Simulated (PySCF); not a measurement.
# Energy of Cd along an even scaling of the cell

System: Cd (1 atom in the cell).
Method: Kohn-Sham DFT of a periodic cell in Gaussian orbitals, PBE, DZVP-MOLOPT-SR/GTH-PBE, no spin polarisation (PySCF 2.14.0).

The 7 runs differ only in the geometry, by an even scaling of the cell at fixed fractional positions. The structure derives from a Materials Project entry.

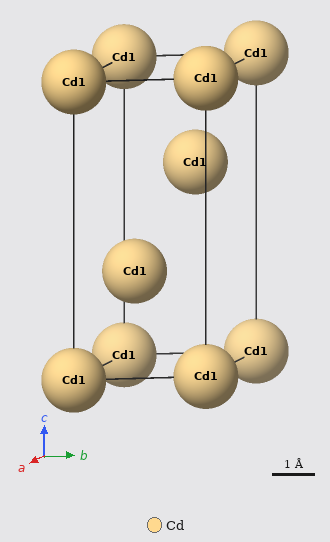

Figure 1. The structure of run 4 (spheres-only view of the cell 3 times as large as that of the calculation, set on its symmetry axes, seen slightly off an axis; atoms are numbered from 1 in the order of the input).

### Input of run 4
```python
import json
import numpy as np
from pyscf.pbc import gto, scf, dft, df

cell = gto.Cell()
cell.a = '''
  1.6080291515    0.9283960635    2.4492874100
 -1.6080291515    0.9283960635    2.4492874100
  0.0000000000   -1.8567921270    2.4492874100'''
cell.atom = '''
Cd   0.0000000000    0.0000000000    0.0000000000'''
cell.unit = 'A'
cell.basis = 'DZVP-MOLOPT-SR-GTH-q12'
cell.pseudo = 'GTH-PBE-q12'
cell.ke_cutoff = 60  # hartree
cell.exp_to_discard = 0.05
cell.precision = 1e-08
cell.space_group_symmetry = True
cell.symmorphic = False
cell.max_memory = 4900  # MB
cell.verbose = 4
cell.build()

res = {}
kpts = cell.make_kpts([6, 6, 6], space_group_symmetry=True, time_reversal_symmetry=True)
cell.space_group_symmetry = False  # the mesh holds the operations; no search on the supercells of the integral code
mf = dft.KRKS(cell, kpts, xc='pbe')
mf = mf.multigrid_numint()
mf = mf.smearing(sigma=0.00183747, method='fermi')  # hartree
mf.conv_tol = 1e-07
mf.max_cycle = 60

mf.kernel()
res.update(converged=bool(mf.converged), e_tot=mf.e_tot, nelec=cell.nelectron, nao=cell.nao, mesh=list(map(int, cell.mesh)), a=cell.lattice_vectors().tolist(), coords=cell.atom_coords().tolist(),
           mo_energy=[np.real(x).tolist() for x in mf.mo_energy], mo_occ=[np.real(x).tolist() for x in mf.mo_occ])
res.update(e_free=mf.e_free, e_zero=mf.e_zero)
res.update(kpts=kpts.kpts_scaled_ibz.tolist(), weights=kpts.weights_ibz.tolist())
res['parts'] = {k: float(np.real(v)) for k, v in mf.scf_summary.items() if np.isscalar(v)}
json.dump(res, open('results.json', 'w'))
if not mf.converged:
    raise SystemExit('SCF not converged')

print('levels (eV)')
for i, kp in enumerate(res['kpts'][:40]):
    print('k %7.4f %7.4f %7.4f  ' % tuple(kp), ' '.join('%.3f' % (x * 27.211386) for x in res['mo_energy'][i][:11]))

mf = mf.to_khf()  # unfold to the whole mesh
kpts = mf.kpts
# Mulliken populations
dm, s = np.asarray(mf.make_rdm1()), np.asarray(mf.get_ovlp())
sites = cell.aoslice_by_atom()[:, 2:]
tot = np.einsum('kij,kji->i', dm, s).real / len(kpts)
res['mulliken'] = [cell.atom_charge(i) - tot[a0:a1].sum() for i, (a0, a1) in enumerate(sites)]
print('Mulliken charges', np.round(res['mulliken'], 5))
res['done'] = True
json.dump(res, open('results.json', 'w'))
```

Command:
```bash
OMP_NUM_THREADS=2 python -u run.py > log
```

Run 5 differs from it as follows:
```diff
-  1.6080291515    0.9283960635    2.4492874100
- -1.6080291515    0.9283960635    2.4492874100
-  0.0000000000   -1.8567921270    2.4492874100'''
+  1.6186786615    0.9345445610    2.4655083291
+ -1.6186786615    0.9345445610    2.4655083291
+  0.0000000000   -1.8690891220    2.4655083291'''
```

### Results, with one run withheld

| run | volume per atom (Å³) | free energy per atom, from the lowest run given (meV) |
| --- | --- | --- |
| 1 | 20.623 | 70.48 |
| 2 | 21.062 | 48.11 |
| 3 | 21.500 | 33.12 |
| 4 | 21.939 | 20.39 |
| 5 | 22.378 | ? |
| 6 | 22.817 | 4.22 |
| 7 | 23.255 | 0.00 |

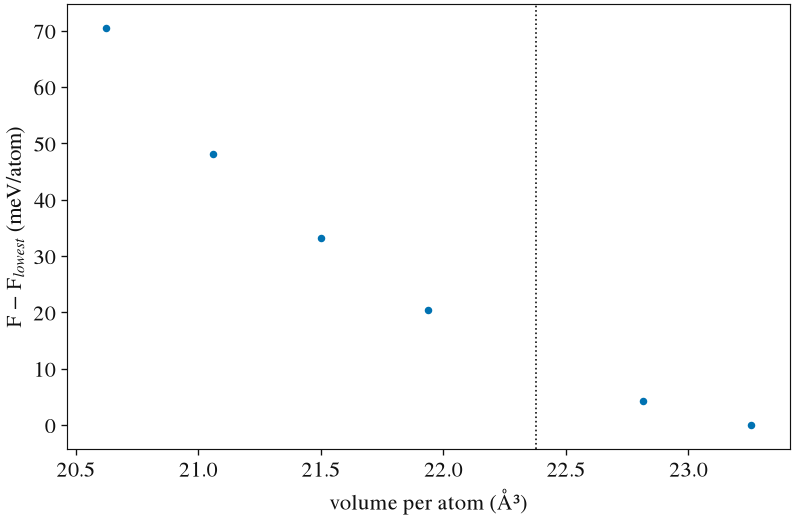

Figure 2. Free energy per atom of the runs given; the dotted line marks run 5.

Estimate the energy of run 5 from the others.

A cubic polynomial in V^(−2/3) (the Birch–Murnaghan form), fitted to the 6 runs given, misses them by at most 0.73 meV per atom. With x = V^(−2/3) − 0.12801 Å⁻², it reads F = 22.896 + 6600 x + 5.0909e+05 x² + 1.6691e+07 x³ (meV per atom). At run 5 it gives 11.21 meV per atom, and the run itself gives 10.90. The fit has no minimum inside this range.

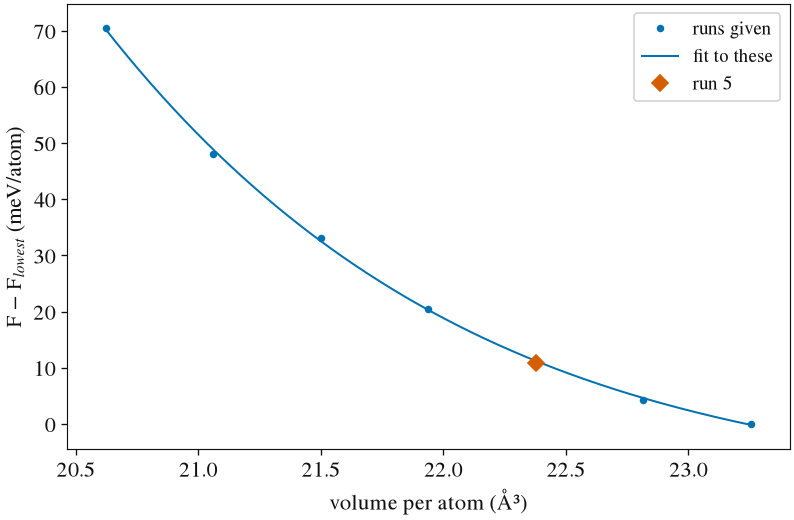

Figure 3. The fit and the withheld run.

### Output, shortened to warnings, some set-up lines, iterations and results (run 5)
```
k-points in IBZ                         weights
[...]
cycle= 1 E= -46.0631932616887  delta_E= 0.0854  |g|= 0.395  |ddm|= 7.88
cycle= 2 E= -46.0640492985545  delta_E= -0.000856  |g|= 0.333  |ddm|= 5.31
cycle= 3 E= -46.0661859332405  delta_E= -0.00214  |g|= 0.00244  |ddm|= 2.47
cycle= 4 E= -46.066186138724  delta_E= -2.05e-07  |g|= 0.000129  |ddm|= 0.0176
cycle= 5 E= -46.0661861367353  delta_E= 1.99e-09  |g|= 6.82e-06  |ddm|= 0.000818
    sigma = 0.00183747  Optimized mu = 0.413952240053  entropy = 0.0875149930788
nelec by numeric integration = 11.99999999998715
    Total E(T) = -46.0661861365763  Free energy = -46.0663469427506  E0 = -46.0662665396635
Extra cycle  E= -46.0661861365763  delta_E= 1.59e-10  |g|= 4.49e-06  |ddm|= 7.49e-05
converged SCF energy = -46.0661861365763
levels (eV)
k  0.0000  0.0000  0.0000   1.987 1.987 2.171 2.522 2.522 2.640 27.852 27.852 30.019 33.100 33.100
k  0.5000  0.0000  0.0000   1.603 1.946 2.212 2.789 2.885 8.833 9.602 25.387 26.019 30.089 31.794
k  0.5000  0.5000  0.0000   1.447 1.555 2.813 2.928 2.980 10.455 12.540 17.439 19.185 22.163 28.665
k  0.5000  0.5000  0.5000   1.611 2.070 2.070 2.901 2.901 9.318 10.725 23.985 23.985 28.809 28.809
k  0.6667  0.0000  0.0000   1.710 1.996 2.253 2.676 2.729 5.540 14.144 25.213 26.349 32.527 33.441
k  0.6667  0.3333  0.0000   1.685 2.102 2.364 2.570 2.741 10.164 12.973 13.948 21.640 26.249 39.753
k  0.6667  0.5000  0.0000   1.554 1.776 2.666 2.689 2.890 9.237 14.150 15.521 20.124 24.927 28.132
k  0.6667  0.5000  0.3333   1.911 1.933 2.319 2.451 2.886 11.684 11.953 15.935 17.042 28.616 35.183
k  0.6667  0.5000  0.5000   1.734 2.022 2.244 2.582 2.918 9.063 12.360 19.501 21.001 24.361 35.823
k  0.6667  0.6667  0.0000   1.596 1.795 2.687 2.704 2.749 6.538 18.219 18.784 20.462 22.600 25.679
k  0.6667  0.6667  0.3333   1.816 2.126 2.309 2.475 2.746 10.929 12.961 14.260 20.098 23.920 43.266
k  0.6667  0.6667  0.5000   1.836 2.066 2.228 2.643 2.668 7.757 14.178 18.133 23.212 26.521 32.972
k  0.6667  0.6667  0.6667   1.763 2.151 2.151 2.690 2.690 5.856 15.599 24.125 24.125 31.131 31.131
k  0.8333  0.0000  0.0000   1.923 2.028 2.249 2.522 2.531 3.316 20.348 26.122 27.700 34.288 36.214
k  0.8333  0.1667  0.0000   1.953 2.009 2.342 2.428 2.533 4.571 18.779 18.870 27.984 33.028 35.110
k  0.8333  0.3333  0.0000   1.808 1.992 2.329 2.562 2.679 7.224 13.099 18.762 24.805 29.299 35.574
k  0.8333  0.3333  0.3333   1.661 1.755 2.638 2.652 2.850 9.046 15.145 15.838 18.536 22.712 32.293
k  0.8333  0.5000  0.0000   1.700 1.996 2.336 2.519 2.869 8.589 11.217 20.144 22.758 27.006 37.650
k  0.8333  0.5000  0.1667   1.853 1.927 2.264 2.549 2.870 10.846 11.158 16.972 17.685 31.804 41.313
k  0.8333  0.5000  0.3333   1.728 1.776 2.466 2.645 2.948 11.751 13.001 14.870 16.018 28.272 32.063
k  0.8333  0.5000  0.5000   1.619 1.737 2.618 2.663 2.954 9.512 14.665 16.077 18.381 22.592 31.482
k  0.8333  0.6667  0.0000   1.758 2.102 2.330 2.421 2.749 5.358 16.437 22.472 22.972 26.577 29.827
k  0.8333  0.6667  0.1667   1.844 1.974 2.234 2.664 2.702 7.464 15.779 16.383 19.719 29.112 33.935
[...]
```

Timing: 7 timed runs behind this took 65 to 83 s of wall time each (median 80 s), on 2 threads of Arm Neoverse N1. The hosts were shared with other jobs.
